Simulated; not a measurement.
Structure data:

```yaml
crystal:
  lattice:
    - [4.27594, 0.00000, 0.00000]
    - [-2.13797, 3.70307, 0.00000]
    - [0.00000, 0.00000, 30.09996]
  atoms:
    - { symbol: Ge, position: [0.33333, 0.66667, 0.06884] }
    - { symbol: Sb, position: [0.33333, 0.66667, 0.26897] }
    - { symbol: Te, position: [0.00000, 0.00000, 0.00164] }
    - { symbol: Te, position: [0.00000, 0.00000, 0.20743] }
    - { symbol: Te, position: [0.66667, 0.33333, 0.11979] }
    - { symbol: Ge, position: [0.00000, 0.00000, 0.40218] }
    - { symbol: Sb, position: [0.00000, 0.00000, 0.60230] }
    - { symbol: Te, position: [0.66667, 0.33333, 0.33497] }
    - { symbol: Te, position: [0.66667, 0.33333, 0.54076] }
    - { symbol: Te, position: [0.33333, 0.66667, 0.45312] }
    - { symbol: Ge, position: [0.66667, 0.33333, 0.73551] }
    - { symbol: Sb, position: [0.66667, 0.33333, 0.93563] }
    - { symbol: Te, position: [0.33333, 0.66667, 0.66831] }
    - { symbol: Te, position: [0.33333, 0.66667, 0.87409] }
    - { symbol: Te, position: [0.00000, 0.00000, 0.78646] }
```

**Summarise the structure in words.**

The structure is one of GeSbTe3. The symmetry is that of R3m (No. 160), on a rhombohedral (trigonal R) lattice. In the cell are 3 Ge, 3 Sb, 9 Te, which makes 3 formula units. Ge is coordinated by six Te in a distorted octahedral arrangement at 2.91 to 3.19 Å. Sb sits among six Te in an octahedral arrangement at 3.09 to 3.17 Å. Te takes three kinds of site: 3a with three Ge and three Sb in a distorted octahedral arrangement (3.19 Å to Ge, 3.17 Å to Sb); 3a with three Sb in a trigonal pyramidal arrangement at 3.09 Å; 3a with three Ge in a trigonal pyramidal arrangement at 2.91 Å. The bonds build GeSbTe3 layers parallel to (001).

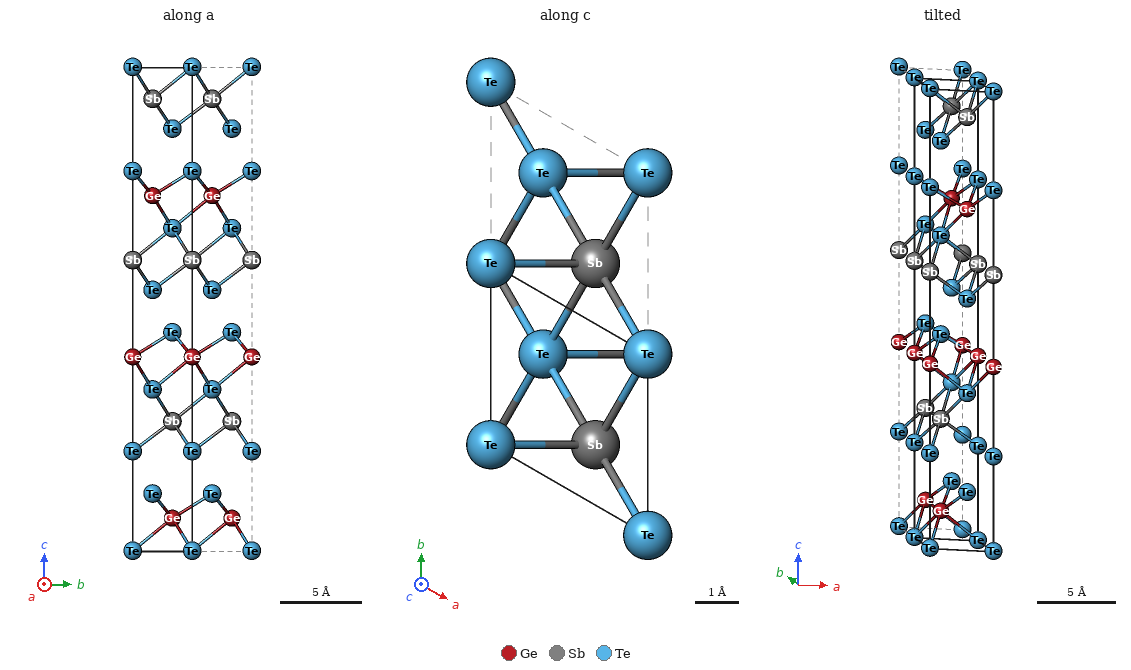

Ball-and-stick representation of a periodic structure, projected along the a axis, along the c axis and slightly off an axis. A 1×2×1 array of cells is drawn; the conventional unit cell has the solid edges. Colours: germanium red, antimony grey, tellurium blue.

It goes back to a structure listed in the Materials Project. Earlier steps of the study may have refined or changed the cell and positions. It went into a calculation with the program.

The PBE single point behind this (5 atoms in its input) took 9.8 s of wall time on one thread (processor not recorded). Launch command: `dft run input.yaml --threads 1 --pin off --max-ram 1331MiB --backend cpu --events-out ev --progress --plain --runs-dir out`. The program was a development build.
